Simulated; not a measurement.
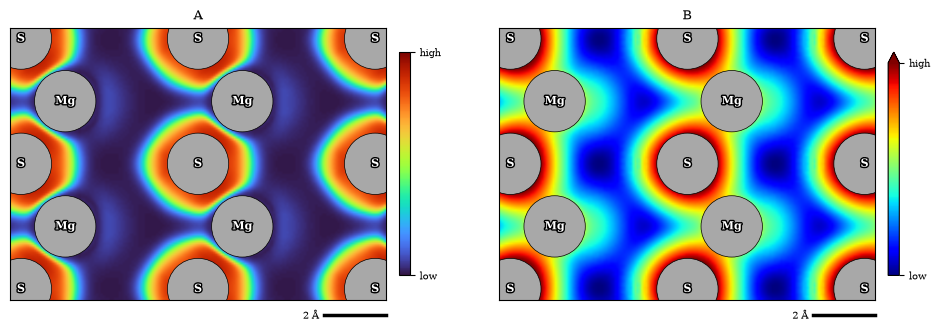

MgS: 2 fields on the (101) plane of the conventional cell, with unlabelled colour scales. Grey discs cover the atomic cores.

Space group F-43m; a cell that goes back to a database of computed crystals (as listed there, or changed since), not necessarily the ambient phase.

Level of theory: Kohn-Sham DFT of a periodic cell, HSE03, SPMS NC.

**Which field does each panel show? The fields are: electron localisation function and valence pseudo-density.**

Panel A: electron localisation function. Panel B: valence pseudo-density. From the grid: Mg–S (2.45 Å): ρ at the midpoint is about 0.37 e/Å³; the ELF peaks at about 0.90 in the valence shell of S, 0.9 Å from its nucleus, and falls to about 0 next to Mg (a largely ionic contact).

Time and hardware: the run behind this (2 atoms in its input) took 22 s of wall time on 2 threads of Arm Neoverse V1. The host was shared, so the time is rough. The program was a development build.
